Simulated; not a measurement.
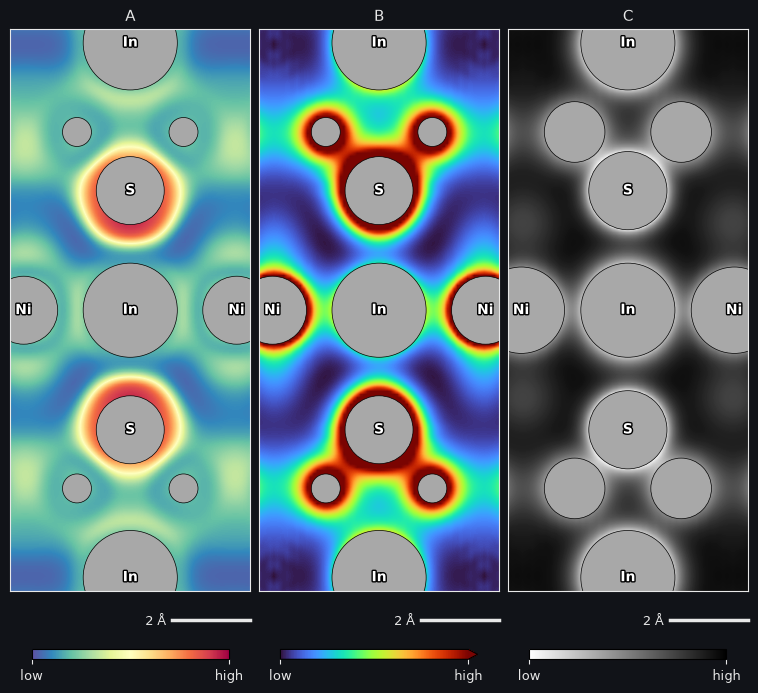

In₂Ni₃S₂: 3 fields on the (010) plane of the conventional cell, with unlabelled colour scales. Grey discs cover the atomic cores.

Space group R-3m; a cell that goes back to a database of computed crystals (as listed there, or changed since), not necessarily the ambient phase.

Theory: DFT PBE, spin-orbit coupling, plane waves, PAW.

```
In Ni S
1.0
     5.43661    0.00000    0.00000
    -2.71830    4.70824    0.00000
     0.00000    0.00000   13.64299
In Ni S
6 9 6
Cartesian
  0.0000 3.1388 2.2739
  0.0000 0.0000 6.8215
  2.7183 1.5694 11.3691
  0.0000 0.0000 0.0000
  2.7183 1.5694 4.5476
  0.0000 3.1388 9.0954
  1.3591 0.7847 2.2739
  -1.3592 2.3541 6.8215
  1.3592 3.9235 11.3691
  4.0774 0.7847 2.2739
  1.3592 2.3541 6.8215
  -1.3591 3.9235 11.3691
  2.7183 3.1388 2.2739
  2.7183 0.0000 6.8215
  0.0000 1.5694 11.3691
  2.7183 1.5694 0.7774
  0.0000 3.1388 5.3250
  0.0000 0.0000 9.8726
  0.0000 0.0000 3.7704
  2.7183 1.5694 8.3180
  0.0000 3.1388 12.8656
```

Q: Match the panels to the quantities (electron localisation function, electrostatic potential energy of an electron and valence pseudo-density).

A: Panel A: electron localisation function. Panel B: valence pseudo-density. Panel C: electrostatic potential energy of an electron (low next to the atoms, rising into the space between them). From the grid: In–S (3.05 Å): ρ at the midpoint is about 0.16 e/Å³; the ELF peaks at about 0.90 in the valence shell of S, 0.8 Å from its nucleus, and drops to about 0.15 between the two atoms.

The PBE single point with spin-orbit coupling behind this (7 atoms in its input) took 3.2 min of wall time on 4 threads of Arm Neoverse V1, with a peak memory of 2.3 GiB. Command: `dft run input.yaml --threads 4 --pin off --max-ram 10240MiB --backend cpu --events-out ev --progress --plain --runs-dir out`. The host was shared, so the time is rough. The program was a development build.
